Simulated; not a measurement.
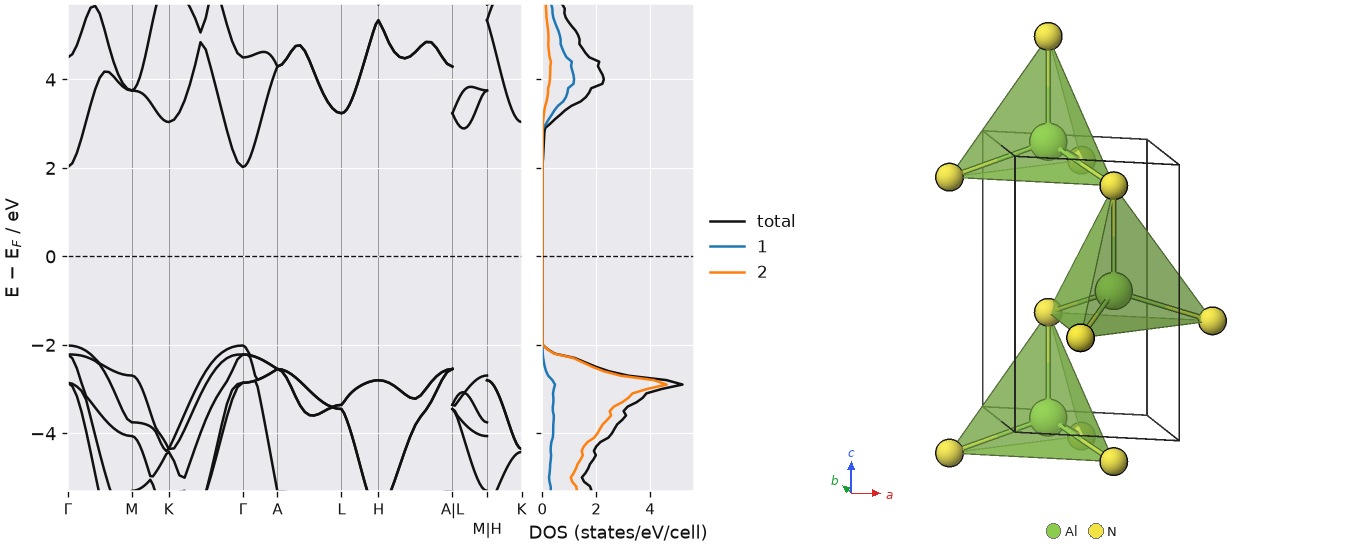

Band structure and density of states, beside the structure. Energies are counted from the Fermi level. The partial curves are projected on Löwdin-orthogonalised atomic shells.

Structure: AlN, space group P6_3mc, 4 atoms in the cell, AlN type; a = 3.13 Å, b = 3.13 Å, c = 5.02 Å, α = 90.00°, β = 90.00°, γ = 120.00°.

Computed with an electronic-structure code: DFT PBE, scalar-relativistic, plane waves, PAW, no spin polarisation, 12×12×8 k mesh, 420 eV cutoff.

Assign each number in the legend. The candidates: Al 3p, N 2p.

1 is Al 3p; 2 is N 2p.

Read off the fundamental gap and say whether it is direct.

The bands leave a gap. The gap along this path is 4.03 eV and direct: both edges lie at Γ.

Run time: a run of the PBE single point behind this (4 atoms in its input) took 17 s of wall time on 4 threads of Arm Neoverse V2, with a peak memory of 0.41 GiB. The host was shared, so the time is rough. The program was a development build.
